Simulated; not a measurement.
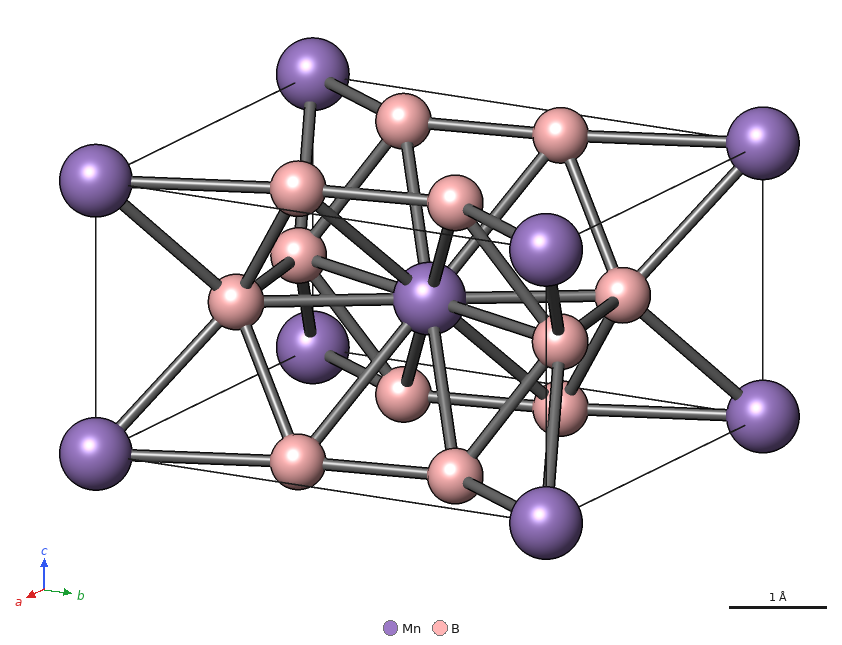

An orthographic ball-and-stick view of the structure, from a general direction. The wireframe shows the conventional unit cell.

Find the formula by counting the atoms in the cell.

Answer. MnB$_{4}$. The cell holds 2 Mn, 8 B, counting shared atoms by their share.

Which crystal system and lattice type is this?

Answer. Primitive orthorhombic.

What is the Hermann-Mauguin symbol of the space group?

Answer. Pnnm (No. 58), with Mn on 2a, B on 4g and B on 4g.

Describe the environment of the Mn atoms.

Answer. Each Mn has twelve B at about 2.0 to 2.2 Å. Some metal-metal contacts may not be counted.

Describe the bonded network.

Answer. The bonds build a three-dimensional framework.

The model was built from a structure listed in the Materials Project. Earlier steps of the study, as a rule a relaxation of our own, may have changed the cell and positions, so they can lie some per cent off the listed ones. An electronic-structure calculation with the program was run on it.

A run of the PBE single point behind this (10 atoms in its input) took 22 s on one thread of Arm Neoverse V2, with a peak memory of 0.42 GiB. Command: `dft run input.yaml --threads 1 --pin off --max-ram 2560MiB --backend cpu --events-out ev --progress --plain --runs-dir out`. The host was shared with other jobs. The program was a development build.
